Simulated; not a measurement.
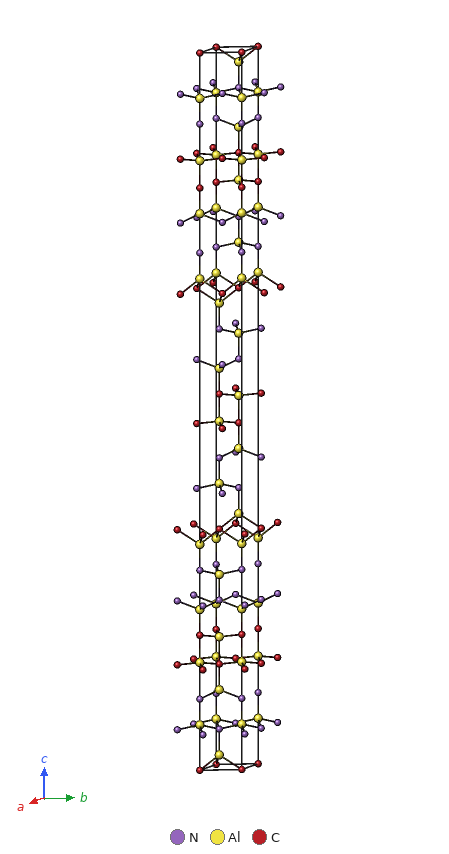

A ball-and-stick picture of a crystal structure, seen slightly off an axis. The parallelepiped is the conventional unit cell. Some neighbours outside the box are added.

Contacts drawn as bonds: Al–C up to 2.56 Å, Al–N up to 2.48 Å (cut-off distances).

The composition is Al8C3N4.

What is the coordination of N?

Four Al in a distorted tetrahedral arrangement.

Does the bonding give isolated units, chains, sheets or a framework?

The bonds build a three-dimensional framework.

The geometry is that of a structure as deposited in the Crystallography Open Database, scaled to 100.6 % of the listed volume, without relaxation. A calculation with the program used it as input.

At this level of theory the cell isn't at rest (force components up to 2.3 eV/Å), so its distances can differ from those at equilibrium, the more so the softer the solid.

The run behind this (15 atoms in its input) took 26 s of wall time on one thread (processor not recorded). The program was a development build.
